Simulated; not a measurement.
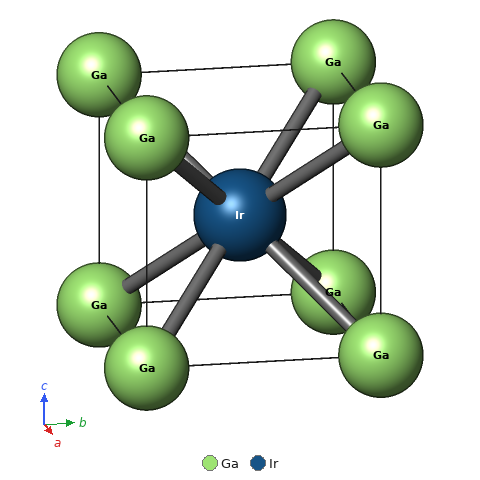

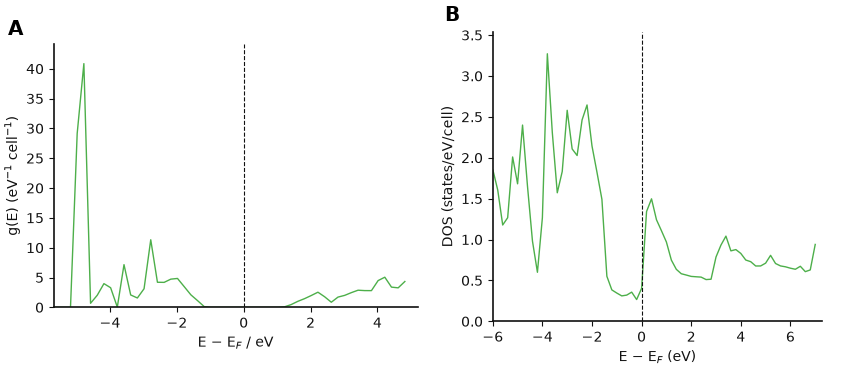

The first picture shows a structure, the second two computed total densities of states of different materials (energies from the Fermi level, put mid-gap where there is a gap). The structure was calculated with DFT, PBE, all-electron LAPW, scalar-relativistic, no spin polarisation.

> Which plot belongs to the structure shown?

B. The structure is GaIr, space group Pm-3m (No. 221), 2 atoms in the cell, and the calculation gives a metal. The other plot: A is KLuS₂, space group R-3m, 4 atoms in the cell (PBE, gap 2.3 eV).

Run times: of two timed runs behind this (inputs of 2 to 4 atoms), the shorter took 27 s of wall time and the longer 82 s, on one thread (processor not recorded). The program was a development build.
